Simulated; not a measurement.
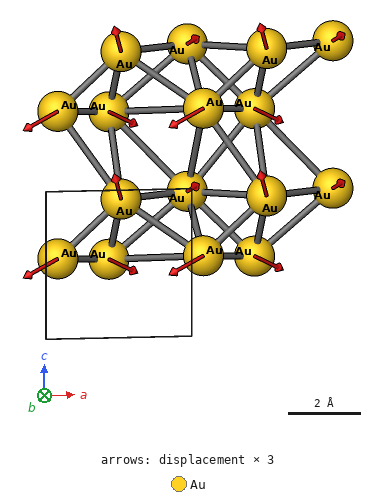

A relaxation of solid Au (set up in P1). The starting structure is drawn; red arrows show the displacements (the part carried along by the change of the cell is left out), magnified 3 times.

A ball-and-stick model of the cell of the calculation, repeated 2 × 1 × 2 with one cell outlined, seen along the b axis.

Case: all atoms moved at random, sigma 0.25 Å for each component, cell strained at random, sigma 0.01; relaxed back.

The calculation used DFT PBEsol, scalar-relativistic, plane waves, PAW. (plane-wave cutoff 420 eV; k-point mesh 8 × 8 × 8; occupations gaussian; smearing width 0.15 eV; no spin polarisation; cell and atoms relaxed; force threshold 0.01 eV/Å; at most 80 steps)

Describe the change and its energy.

Answer. After 4 accepted moves (5 points after the start) the energy has fallen by 1261 meV per atom. The largest force component goes from 13 to 0.00096 eV/Å. Pressure: 45.34 GPa at the start and −0.03 GPa at the end. The SCF was repeated once at an unchanged geometry on a basis and grid sized afresh for the cell, which shifted the energy by less than 0.05 meV per atom at most. The atom that moves furthest relative to the cell is an Au atom (0.43 Å along [−2 −1 −1]). The volume changes by −0.9 %, with a 4.072 → 4.075 Å (+0.1 %), b 4.102 → 4.093 Å (−0.2 %), c 4.122 → 4.087 Å (−0.9 %), α 90.8° → 90.0°, β 88.8° → 90.0°, γ 89.3° → 90.0°. Some distances before and after: Au–Au 3.661 → 2.888 Å, Au–Au 2.157 → 2.888 Å, Au–Au 3.535 → 2.892 Å, Au–Au 3.427 → 2.886 Å. Within 0.06 Å the space group is P1 at the start and Fm-3m at the end; at a tighter tolerance it can be lower. Cost: 6.2 min on 1 thread of Oxide Virtual Turin-like Processor (Zen 5) (shared host), peak memory 0.82 GiB.
